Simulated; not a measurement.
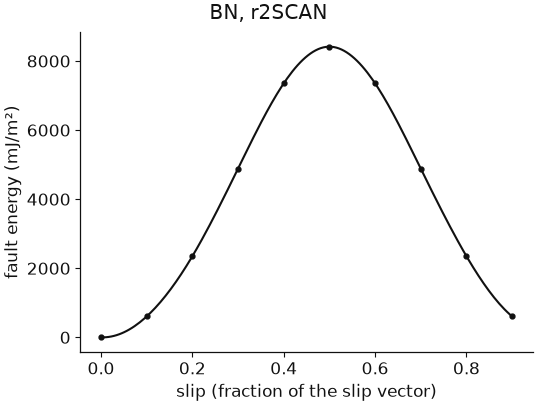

Fault energy against slip for BN, space group F-43m (No. 216).

The points at slip 0.6, 0.7, 0.8 and 0.9 follow from computed ones by symmetry.

The highest fault energy among the points, a lower bound to the barrier to rigid slip along this vector, is 8420 mJ/m² at slip 0.5; no local minimum, hence no metastable fault, shows among the points. The spacing at cut is 1.56 Å.

Calculation: rigid slide of a crystal across a plane by tilting cell vector c, one fault a cell, unrelaxed, by plane-wave density functional theory with PAW datasets, free energies less that of the undisturbed cell; scalar-relativistic. Level: r2SCAN, no spin polarisation.

| setting | value |
| --- | --- |
| wave cutoff | 500 eV |
| k mesh | 10×10×2 |
| occupations | Gaussian |
| smearing width | 0.05 eV |
| k shift | (0, 0, 0) (mesh steps) |
| start | relaxed |
| height of the cut | 0 (fraction of cell vector c) |
| slip vector | (1, 0) (multiples of cell vectors a and b) |

The given structure:
```
CELL_PARAMETERS angstrom
1.80481 -1.80481 0.00000
1.80481 0.00000 -1.80481
7.21926 7.21926 7.21926
ATOMIC_POSITIONS crystal
B 0.00000 0.00000 0.39580
B 0.33333 0.33333 0.22913
B 0.66667 0.66667 0.56247
B 0.00000 0.00000 0.89580
B 0.33333 0.33333 0.72913
B 0.66667 0.66667 0.06247
N 0.66667 0.66667 0.43747
N 0.00000 0.00000 0.27080
N 0.33333 0.33333 0.60413
N 0.66667 0.66667 0.93747
N 0.00000 0.00000 0.77080
N 0.33333 0.33333 0.10413
```

Run times: 6 of the runs behind this (r2SCAN single point; inputs of 12 atoms) needed 6.9 to 30 s of wall time each (median 29 s), on 2 threads of Arm Neoverse V2. Launch command: `dft run input.yaml --threads 2 --pin off --max-ram 5120MiB --backend cpu --events-out ev --progress --plain --runs-dir out`. The hosts were shared, and the program was a development build.
